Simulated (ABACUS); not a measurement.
# Electronic-structure run, with input and output: CdTe (part 2 of 2)

CdTe (P6₃mc, 4 atoms in the cell); Kohn-Sham DFT of a periodic cell, r2SCAN, SG15 ONCV 1.2 PBE, no spin polarisation (ABACUS 3.10.1); cutoff 1619.08 eV, 4×4×3 k-mesh, fermi-dirac of 0.05 eV. The structure derives from a Materials Project entry.

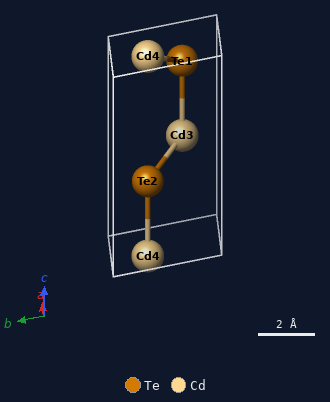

Fig. 1: The structure as given in the input (ball-and-stick view of the cell of the calculation, seen at an oblique angle; atoms are numbered from 1 in the order of the input). An atom can appear more than once, as a periodic image.

The program's output, continued
```
----------------------------------------------------------

 PW ALGORITHM --------------- ION=   1  ELEC=   2--------------------------------

 Density error is 0.012141828816
                          Error Threshold = 0.000208919869822
----------------------------------------------------------
     Energy           Rydberg                 eV
----------------------------------------------------------
 E_KohnSham     -969.7164487959      -13193.6691479495
 E_Harris       -966.8840146299      -13155.1319040815
 E_Fermi        0.5861586864         7.9750980674
----------------------------------------------------------

 PW ALGORITHM --------------- ION=   1  ELEC=   3--------------------------------

 Density error is 0.00102375814347
                          Error Threshold = 1.68636511333e-05
----------------------------------------------------------
     Energy           Rydberg                 eV
----------------------------------------------------------
 E_KohnSham     -969.7474030580      -13194.0903022914
 E_Harris       -969.5583977064      -13191.5187525566
 E_Fermi        0.5913970240         8.0463693064
----------------------------------------------------------

 PW ALGORITHM --------------- ION=   1  ELEC=   4--------------------------------

 Density error is 0.000144677485552
                          Error Threshold = 1.42188631037e-06
----------------------------------------------------------
     Energy           Rydberg                 eV
----------------------------------------------------------
 E_KohnSham     -969.7486338486      -13194.1070480560
 E_Harris       -969.7137294633      -13193.6321495313
 E_Fermi        0.5960712110         8.1099648839
----------------------------------------------------------

 PW ALGORITHM --------------- ION=   1  ELEC=   5--------------------------------

 Density error is 6.23268527765e-06
                          Error Threshold = 2.00940952155e-07
----------------------------------------------------------
     Energy           Rydberg                 eV
----------------------------------------------------------
 E_KohnSham     -969.7487750809      -13194.1089696213
 E_Harris       -969.7665570430      -13194.3509056271
 E_Fermi        0.5968403553         8.1204296284
----------------------------------------------------------

 PW ALGORITHM --------------- ION=   1  ELEC=   6--------------------------------

 Density error is 2.84222965718e-07
                          Error Threshold = 8.65650733007e-09
----------------------------------------------------------
     Energy           Rydberg                 eV
----------------------------------------------------------
 E_KohnSham     -969.7487876038      -13194.1091400041
 E_Harris       -969.7626357142      -13194.2975532116
 E_Fermi        0.5967837647         8.1196596739
----------------------------------------------------------

 PW ALGORITHM --------------- ION=   1  ELEC=   7--------------------------------

 Density error is 1.62851624733e-08
                          Error Threshold = 3.94754119052e-10
----------------------------------------------------------
     Energy           Rydberg                 eV
----------------------------------------------------------
 E_KohnSham     -969.7487880279      -13194.1091457740
 E_Harris       -969.7510815034      -13194.1403501092
 E_Fermi        0.5966757186         8.1181896307
----------------------------------------------------------

 PW ALGORITHM --------------- ION=   1  ELEC=   8--------------------------------

 Density error is 1.24728401576e-09
                          Error Threshold = 2.26182812129e-11
----------------------------------------------------------
     Energy           Rydberg                 eV
----------------------------------------------------------
 E_KohnSham     -969.7487880364      -13194.1091458897
 E_KS(sigma->0) -969.7487878808      -13194.1091437723
 E_Harris       -969.7479942045      -13194.0983452517
 E_band         -116.9808947320      -1591.6067254937
 E_one_elec     -631.8999797572      -8597.4402907823
 E_Hartree      320.1121262178       4355.3489154567
 E_xc           -90.9493560159       -1237.4294712470
 E_Ewald        -567.0115781699      -7714.5882950824
 E_entropy(-TS) -0.0000003112        -0.0000042347
 E_descf        0.0000000000         0.0000000000
 E_exx          0.0000000000         0.0000000000
 E_Fermi        0.5966729526         8.1181519975
----------------------------------------------------------

 charge density convergence is achieved
 final etot is -13194.109146 eV
 EFERMI = 8.1181519975 eV

 STATE ENERGY(eV) AND OCCUPATIONS    NSPIN == 1
 1/2 kpoint (Cartesian) = 0.0000 0.0000 0.0000 (20857 pws)
       1       -97.4413      0.0416667
       2       -97.4413      0.0416667
       3       -57.3951      0.0416667
       4       -57.3950      0.0416667
       5       -57.3942      0.0416667
       6       -57.3942      0.0416667
       7       -57.3942      0.0416667
       8       -57.3942      0.0416667
       9       -27.7323      0.0416667
      10       -27.7322      0.0416667
      11       -27.7267      0.0416667
      12       -27.7267      0.0416667
      13       -27.7265      0.0416667
      14       -27.7265      0.0416667
      15       -27.7148      0.0416667
      16       -27.7148      0.0416667
      17       -27.7145      0.0416667
      18       -27.7145      0.0416667
      19       -3.86643      0.0416667
      20       -3.49826      0.0416667
      21      -0.781916      0.0416667
      22      -0.775011      0.0416667
      23      -0.775011      0.0416667
      24      -0.728446      0.0416667
      25      -0.728446      0.0416667
      26      -0.550977      0.0416667
      27      -0.550977      0.0416667
      28      -0.522239      0.0416667
      29      -0.522239      0.0416667
      30      -0.221496      0.0416667
      31        3.35800      0.0416667
      32        6.88236      0.0416667
      33        6.88236      0.0416667
      34        7.54341      0.0416662
      35        7.61209      0.0416650
      36        7.61209      0.0416650
      37        8.58190    3.90575e-06
      38        9.59606    6.06477e-15
      39        12.8196    6.07987e-43
      40        12.8196    6.07987e-43
      41        13.0430    6.96123e-45
      42        13.9893    4.20487e-53
      43        13.9893    4.20487e-53
      44        15.3451    7.03357e-65
      45        15.4842    4.35965e-66
      46        16.1190    1.33380e-71
      47        16.1190    1.33380e-71
      48        16.7389    5.50426e-77
      49        17.3420    3.17976e-82
      50        17.5842    2.50609e-84

 2/2 kpoint (Cartesian) = -0.053958 0.031152 0.0000 (20882 pws)
       1       -97.4413       0.250000
       2       -97.4413       0.250000
       3       -57.3951       0.250000
       4       -57.3950       0.250000
       5       -57.3943       0.250000
       6       -57.3942       0.250000
       7       -57.3942       0.250000
       8       -57.3942       0.250000
       9       -27.7321       0.250000
      10       -27.7321       0.250000
      11       -27.7269       0.250000
      12       -27.7267       0.250000
      13       -27.7266       0.250000
      14       -27.7264       0.250000
      15       -27.7147       0.250000
      16       -27.7146       0.250000
      17       -27.7145       0.250000
      18       -27.7143       0.250000
      19       -3.69697       0.250000
      20       -3.42887       0.250000
      21      -0.749258       0.250000
      22      -0.742089       0.250000
      23      -0.682484       0.250000
      24      -0.681578       0.250000
      25      -0.625106       0.250000
      26      -0.565083       0.250000
      27      -0.547287       0.250000
      28      -0.535201       0.250000
      29      -0.515864       0.250000
      30      -0.120532       0.250000
      31        3.57329       0.250000
      32        5.21361       0.250000
      33        5.48257       0.250000
      34        6.32033       0.250000
      35        7.08901       0.250000
      36        7.23857       0.250000
      37        10.2038    1.91647e-19
      38        10.6938    1.06112e-23
      39        12.4499    5.92279e-39
      40        13.0077    8.46577e-44
      41        13.3719    5.81547e-47
      42        14.3690    1.27026e-55
      43        14.5765    2.00198e-57
      44        15.0385    1.94242e-61
      45        15.3653    2.81903e-64
      46        16.1316    6.21888e-71
      47        16.8117    7.70971e-77
      48        18.0545    1.23471e-87
      49        18.8360        0.00000
      50        19.2400        0.00000

------------------------------------------------------------------------------------------
 TOTAL-FORCE (eV/Angstrom)
------------------------------------------------------------------------------------------
                       Te1         0.0000000000         0.0000000000        -0.0064056468
                       Te2         0.0000000000         0.0000000000        -0.0064056468
                       Cd1         0.0000000000         0.0000000000         0.0064056468
                       Cd2         0.0000000000         0.0000000000         0.0064056468
------------------------------------------------------------------------------------------

----------------------------------------------------------------
 TOTAL-STRESS (KBAR)
----------------------------------------------------------------
        -3.3094215755        -0.0000000000         0.0000000000
         0.0000000000        -3.3094215756         0.0000000000
         0.0000000000        -0.0000000000        -6.3456968239
----------------------------------------------------------------
 TOTAL-PRESSURE: -4.321513 KBAR

 --------------------------------------------
 !FINAL_ETOT_IS -13194.1091458896826225 eV
 --------------------------------------------
```

The run was set up as follows.

Input
```
INPUT_PARAMETERS
suffix              CdTe
calculation         scf
basis_type          pw
pseudo_dir          ./
symmetry            1
dft_functional      MGGA_X_R2SCAN+MGGA_C_R2SCAN
ecutwfc             119
pseudo_rcut         7
nspin               1
nbands              50
ks_solver           dav
smearing_method     fd
smearing_sigma      0.00367493
scf_thr             1e-08
scf_nmax            100
mixing_type         broyden
mixing_beta         0.7
cal_force           1
cal_stress          1
mixing_tau          1
out_chg             1
kpar                4
```

File STRU
```
ATOMIC_SPECIES
Te 127.6000 Te_ONCV_PBE-1.2.upf
Cd 112.4140 Cd_ONCV_PBE-1.2.upf

LATTICE_CONSTANT
1.8897261246

LATTICE_VECTORS
4.6332671542 0.0000000000 0.0000000000
-2.3166335771 4.0125270580 0.0000000000
0.0000000000 0.0000000000 7.6024321800

ATOMIC_POSITIONS
Direct

Te
0.0
2
0.6666666667 0.3333333333 0.8746354400 1 1 1
0.3333333333 0.6666666667 0.3746354400 1 1 1

Cd
0.0
2
0.6666666667 0.3333333333 0.5003645600 1 1 1
0.3333333333 0.6666666667 0.0003645600 1 1 1
```

File KPT
```
K_POINTS
0
Gamma
4 4 3 0 0 0
```

Command:
```bash
OMP_NUM_THREADS=1 mpirun -np 4 abacus > log
```

Summary

| quantity | value |
| --- | --- |
| outcome | converged |
| space group (tolerance 0.01 Å) | P6₃mc (186) |
| electrons treated | 72 |
| free energy | −13194.1091 eV |
| Fermi energy | 8.118 eV |
| gap on the k-point mesh | 0.97 eV |
| pressure | −0.43 GPa |
| largest force (length of the vector) | 0.006 eV/Å |
| hardware | 4 threads of Intel Xeon (Granite Rapids), 32 GiB of memory available, shared host |
